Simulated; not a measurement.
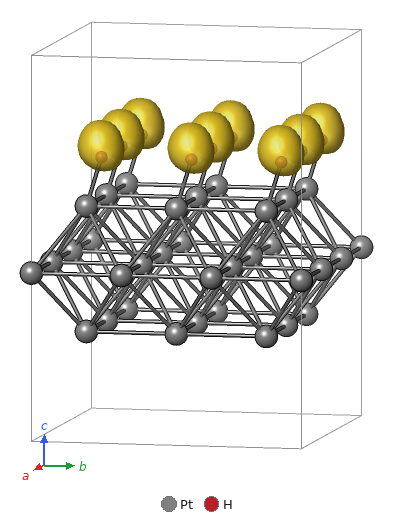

*HPt$_{3}$ (slab). Isosurface of the ELF at 0.8 (yellow), seen slightly off an axis. Core shells and regions of very low density are left out. Sticks mark near contacts.*

A point of a scan over the structure, not its minimum; not relaxed (largest force 0.7 eV/Å); computed without spin polarisation; PAW files of the earlier set (soft_1).

Theory: DFT PBEsol, scalar-relativistic, plane waves, PAW.

Core electrons are frozen (PAW), and the valence fields are smoothed inside the atomic spheres.

**What do the ELF domains correspond to?**

At this value the surface marks out one region around a hydrogen nucleus, counted in one cell of 4 atoms. Counts are for one cell; the picture repeats the cell along the surface.

Values along some short contacts:
Pt–H (1.56 Å): the ELF climbs to about 1 towards the hydrogen. Pt–Pt (2.73 Å): the ELF is about 0.30 at the midpoint; no localised pair shows between them.

The PBEsol relaxation behind this (4 atoms in its input) needed 34 s of wall time on one thread of Arm Neoverse V2, with a peak memory of 0.42 GiB. The host was shared with other jobs. The program was a development build.
